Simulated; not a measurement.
System: Ru, space group P6_3/mmc (No. 194).

Starting cell:
```
Ru
1.0
     2.70580    0.00000    0.00000
    -1.35290    2.34329    0.00000
     0.00000    0.00000    4.28190
Ru
2
Cartesian
  1.3529 0.7811 3.2114
  0.0000 1.5622 1.0705
```

Computed with an electronic-structure code: plane-wave DFT, no spin polarisation; energies at scaled volumes of the given cell, shape and fractions fixed, counted from the fit's minimum, third-order Birch-Murnaghan fit. Level: PBE0.

k mesh 6×6×4; occupations Fermi–Dirac; smearing width 0.05 eV; potentials built-in PAW; wave cutoff 420 eV; density cutoff 1680 eV.

What does the calculation give for the energy and pressure against volume? The volume takes the values 12.76, 13.03, 13.30, 13.57, 13.85, 14.12, 14.39 Å³/atom.

A third-order Birch–Murnaghan fit gives V0 = 13.23 Å³/atom, B0 = 366 GPa and B′ = 4.8. The energy is 20.32 meV/atom at volume 12.76 Å³/atom and 98.67 meV/atom at 14.39 Å³/atom; the lowest computed point is at volume 13.30 Å³/atom (0.47 meV/atom), in a single well. The pressure falls from 14.38 GPa at volume 12.76 Å³/atom to −25.09 GPa at 14.39 Å³/atom, and changes sign near 13.23 Å³/atom.

```tsv
volume (Å³/atom)	energy (meV/atom)	pressure (GPa)
12.76	20.32	14.38
13.03	3.45	5.69
13.30	0.47	-2.02
13.57	9.82	-8.87
13.85	30.10	-14.95
14.12	60.10	-20.33
14.39	98.67	-25.09
```

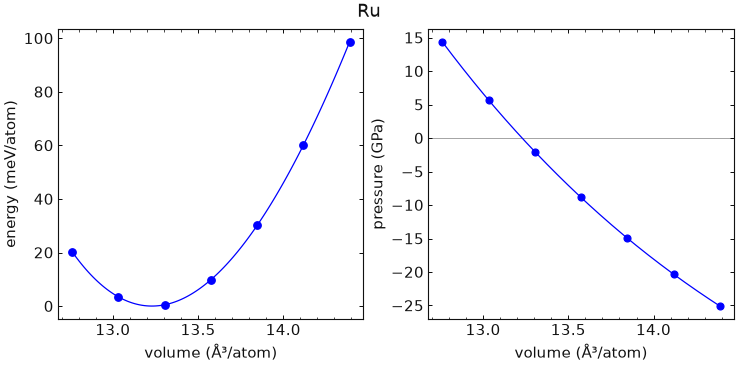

Note: coarse k mesh; the atomic fractions, and in a volume scan the shape, are frozen while scaling, which makes layered, chain and framework solids too stiff.

Time and hardware: a run of the PBE0 equation of state behind this (2 atoms in its input) took 85 s of wall time on 2 threads of Arm Neoverse V1. The host was shared, so the time is rough. The program was a development build.
